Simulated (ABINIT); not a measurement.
# Optical-spectrum calculation, with input and output: ZrB2 (part 1 of 2)

The run: optical-spectrum calculation of ZrB2 (3 atoms in the cell). Method and program: Kohn-Sham DFT of a periodic cell, PBEsol, PseudoDojo NC SR PBEsol v0.4.1 standard, no spin polarisation (ABINIT 10.8.3).

The structure derives from an entry of the Crystallography Open Database.

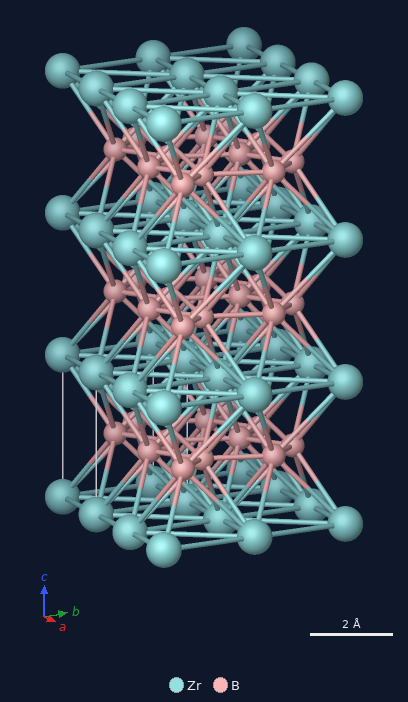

**Figure 1.** The input geometry (ball-and-stick view of the cell of the calculation, repeated 3 × 2 × 3, seen slightly off an axis). An atom can appear more than once, as a periodic image. Near neighbours in the periodic cell (some may lie outside the picture): Zr has 12 B at 2.54 Å and 6 Zr at 3.17 Å; B has 3 B at 1.83 Å and 6 Zr at 2.54 Å.

Summary

| quantity | value |
| --- | --- |
| outcome | converged |
| space group (tolerance 0.01 Å) | P6/mmm (191) |
| electrons treated | 18 |
| free energy | −1539.8643 eV |
| Fermi energy | 12.575 eV |
| pressure | −3.88 GPa |
| largest force (length of the vector) | under 0.001 eV/Å |
| hardware | 1 thread of Arm Neoverse V1, 112 GiB of memory available, shared host |

Points of doubt noted for this run: no intraband term.

Input file
```
ndtset 3

pp_dirpath "./"
pseudos "Zr.upf, B.upf"

acell 3*1.0
rprim
     5.9904318151     0.0000000000     0.0000000000
    -2.9952159075     5.1878661315     0.0000000000
     0.0000000000     0.0000000000     6.6764023983
ntypat 2
znucl 40 5
natom 3
typat 1 2 2
xred
            0.0            0.0            0.0
            2/3            1/3            1/2
            1/3            2/3            1/2

ecut 34.0

ngkpt 12 12 8
nshiftk 1
shiftk 0.0 0.0 0.5
istwfk *1

ixc -116133

occopt 3
tsmear 0.00183747

nstep 80

iomode 3
prteig 0
prtebands 0

nband1 13
tolvrs1 1.0e-12
prtden1 1
prtwf1 0
kptopt1 1

iscf2 -3
getden2 1
nband2 21
nbdbuf2 4
tolwfr2 1.0e-12
nstep2 120
prtden2 0
kptopt2 1

optdriver3 8
wfk_task3 "wfk_optics_fullbz"
getwfk3 2
nband3 17
kptopt3 1
prtevk3 1
inclvkb3 2
```

File optic.abi
```
&FILES
 ddkfile_1 = 'runo_DS3_1_EVK.nc',
 ddkfile_2 = 'runo_DS3_2_EVK.nc',
 ddkfile_3 = 'runo_DS3_3_EVK.nc',
 wfkfile = 'runo_DS3_WFK.nc'
/
&PARAMETERS
 broadening = 0.007350,
 domega = 0.002,
 maxomega = 0.8,
 scissor = 0.000000,
 tolerance = 0.002
/
&COMPUTATIONS
 num_lin_comp = 2,
 lin_comp = 11,33,
 num_nonlin_comp = 0
/
```

Run as:
```bash
abinit run.abi > log 2>&1
optic optic.abi > optic.log 2>&1
```

What the program printed
```
.Version 10.8.3 of ABINIT
 DATASET    1 : space group P6/m m m (#191); Bravais hP (primitive hexag.)
================================================================================
 Values of the parameters that define the memory need for DATASET  1.
     intxc =       0    ionmov =       0      iscf =       7    lmnmax =       6
     lnmax =       6     mgfft =      36  mpssoang =       3    mqgrid =    3001
     natom =       3  nloc_mem =       1    nspden =       1   nspinor =       1
    nsppol =       1      nsym =      24    n1xccc =    2501    ntypat =       2
    occopt =       3   xclevel =       2
       mpw =        1983          nfft =       36864          nkpt =          76
================================================================================
================================================================================

 DATASET    2 : space group P6/m m m (#191); Bravais hP (primitive hexag.)
================================================================================
 Values of the parameters that define the memory need for DATASET  2.
     intxc =       0    ionmov =       0      iscf =      -3    lmnmax =       6
     lnmax =       6     mgfft =      36  mpssoang =       3    mqgrid =    3001
     natom =       3  nloc_mem =       1    nspden =       1   nspinor =       1
    nsppol =       1      nsym =      24    n1xccc =    2501    ntypat =       2
    occopt =       3   xclevel =       2
       mpw =        1983          nfft =       36864          nkpt =          76
================================================================================
================================================================================

 DATASET    3 : space group P6/m m m (#191); Bravais hP (primitive hexag.)
================================================================================
 Values of the parameters that define the memory need for DATASET  3.
     intxc =       0    ionmov =       0      iscf =       7    lmnmax =       6
     lnmax =       6     mgfft =      36  mpssoang =       3    mqgrid =    3001
     natom =       3  nloc_mem =       1    nspden =       1   nspinor =       1
    nsppol =       1      nsym =      24    n1xccc =    2501    ntypat =       2
    occopt =       3   xclevel =       2
       mpw =        1983          nfft =       36864          nkpt =          76
================================================================================
================================================================================

--------------------------------------------------------------------------------
------------- Echo of variables that govern the present computation ------------
--------------------------------------------------------------------------------
 -outvars: echo values of preprocessed input variables --------
            acell      1.0000000000E+00  1.0000000000E+00  1.0000000000E+00 Bohr
              amu      9.12240000E+01  1.08110000E+01
             ecut      3.40000000E+01 Hartree
           getden1          0
           getden2          1
           getden3          0
           getwfk1          0
           getwfk2          0
           getwfk3          2
             iscf1          7
             iscf2         -3
             iscf3          7
              ixc     -116133
           jdtset        1    2    3
                       outvar_i_n : Printing only first  50 k-points.
         kptrlatt       12    0    0      0   12    0      0    0    8
          kptrlen      5.34112192E+01
            natom           3
            nband1         13
            nband2         21
            nband3         17
           nbdbuf1          0
           nbdbuf2          4
           nbdbuf3          0
           ndtset           3
            ngfft          32      32      36
             nkpt          76
            nstep1         80
            nstep2        120
            nstep3         80
             nsym          24
           ntypat           2
                       prtocc : prtvol=0, do not print more k-points.
                       prtocc : prtvol=0, do not print more k-points.
                       prtocc : prtvol=0, do not print more k-points.
           occopt           3
        optdriver1          0
        optdriver2          0
        optdriver3          8
           prtden1          1
           prtden2          0
           prtden3          1
        prtebands           0
           prteig           0
           prtevk1          0
           prtevk2          0
           prtevk3          1
            prtwf1          0
            prtwf2          1
            prtwf3          1
            rprim      5.9904318151E+00  0.0000000000E+00  0.0000000000E+00
                      -2.9952159075E+00  5.1878661315E+00  0.0000000000E+00
                       0.0000000000E+00  0.0000000000E+00  6.6764023983E+00
           shiftk      0.00000000E+00  0.00000000E+00  5.00000000E-01
          spgroup         191
           tolvrs1     1.00000000E-12
           tolvrs2     0.00000000E+00
           tolvrs3     0.00000000E+00
           tolwfr1     0.00000000E+00
           tolwfr2     1.00000000E-12
           tolwfr3     0.00000000E+00
           tsmear      1.83747000E-03 Hartree
            typat      1  2  2
         wfk_task1          0
         wfk_task2          0
         wfk_task3          7
                       outvars : Printing only first  50 k-points.
           xangst      0.0000000000E+00  0.0000000000E+00  0.0000000000E+00
                       1.5849999989E+00  9.1510017605E-01  1.7664999988E+00
                       1.7639202457E-11  1.8302003521E+00  1.7664999988E+00
            xcart      0.0000000000E+00  0.0000000000E+00  0.0000000000E+00
                       2.9952159076E+00  1.7292887105E+00  3.3382011992E+00
                       3.3333261722E-11  3.4585774210E+00  3.3382011992E+00
             xred      0.0000000000E+00  0.0000000000E+00  0.0000000000E+00
                       6.6666666667E-01  3.3333333333E-01  5.0000000000E-01
                       3.3333333333E-01  6.6666666667E-01  5.0000000000E-01
            znucl       40.00000    5.00000

================================================================================

 chkinp: Checking input parameters for consistency, jdtset=   1.

 chkinp: Checking input parameters for consistency, jdtset=   2.

 chkinp: Checking input parameters for consistency, jdtset=   3.

================================================================================
== DATASET  1 ==================================================================

--- !DatasetInfo
iteration_state: {dtset: 1, }
dimensions: {natom: 3, nkpt: 76, mband: 13, nsppol: 1, nspinor: 1, nspden: 1, mpw: 1983, }
cutoff_energies: {ecut:  34.0, pawecutdg:  -1.0, }
electrons: {nelect:   1.80000000E+01, charge:   0.00000000E+00, occopt:   3.00000000E+00, tsmear:   1.83747000E-03, }
meta: {optdriver: 0, ionmov: 0, optcell: 0, iscf: 7, paral_kgb: 0, }
...

 Real(R)+Recip(G) space primitive vectors, cartesian coordinates (Bohr,Bohr^-1):
 R(1)=  5.9904318  0.0000000  0.0000000  G(1)=  0.1669329  0.0963787  0.0000000
 R(2)= -2.9952159  5.1878661  0.0000000  G(2)=  0.0000000  0.1927575  0.0000000
 R(3)=  0.0000000  0.0000000  6.6764024  G(3)=  0.0000000  0.0000000  0.1497813
 Unit cell volume ucvol=  2.0748628E+02 bohr^3
 Angles (23,13,12)=  9.00000000E+01  9.00000000E+01  1.20000000E+02 degrees

 getcut: wavevector=  0.0000  0.0000  0.0000  ngfft=  32  32  36
         ecut(hartree)=     34.000   => boxcut(ratio)=   2.03511

--- Pseudopotential description ------------------------------------------------
- pspini: atom type   1  psp file is ./Zr.upf
  40.00000  12.00000  180301                  znucl, zion, pspdat
12 -116133 2 -1 1604                          pspcod,pspxc,lmax,lloc,mmax
     nproj     2     2     2

- pspini: atom type   2  psp file is ./B.upf
   5.00000   3.00000  180301                  znucl, zion, pspdat
12 -116133 1 -1 1534                          pspcod,pspxc,lmax,lloc,mmax
     nproj     2     2     0

   4.55230726E+02                                ecore*ucvol(ha*bohr**3)
--------------------------------------------------------------------------------

================================================================================

--- !BeginCycle
iteration_state: {dtset: 1, }
solver: {iscf: 7, nstep: 80, nline: 4, wfoptalg: 0, }
tolerances: {tolvrs: 1.00E-12, }
...

     iter   Etot(hartree)      deltaE(h)  residm     vres2
 ETOT  1  -56.496192797663    -5.650E+01 6.846E-02 4.205E+02
 ETOT  2  -56.557237426425    -6.104E-02 9.536E-02 1.762E+02
 ETOT  3  -56.588902385409    -3.166E-02 5.903E-03 2.465E-01
 ETOT  4  -56.588968251621    -6.587E-05 6.344E-03 1.165E-02
 ETOT  5  -56.588970332528    -2.081E-06 6.053E-03 6.390E-05
 ETOT  6  -56.588970347463    -1.494E-08 5.928E-03 1.343E-07
 ETOT  7  -56.588970347529    -6.606E-11 1.850E-03 1.814E-08
 ETOT  8  -56.588970347534    -4.420E-12 1.833E-03 6.506E-11
 ETOT  9  -56.588970347534    -2.132E-14 8.519E-04 1.589E-12
 ETOT 10  -56.588970347533     6.821E-13 1.157E-03 4.210E-14

 At SCF step   10       vres2   =  4.21E-14 < tolvrs=  1.00E-12 =>converged.

 Cartesian components of stress tensor (hartree/bohr^3)
  sigma(1 1)=  1.21382508E-04  sigma(3 2)=  0.00000000E+00
  sigma(2 2)=  1.21382508E-04  sigma(3 1)=  0.00000000E+00
  sigma(3 3)=  1.53193901E-04  sigma(2 1)= -1.03084257E-13
```
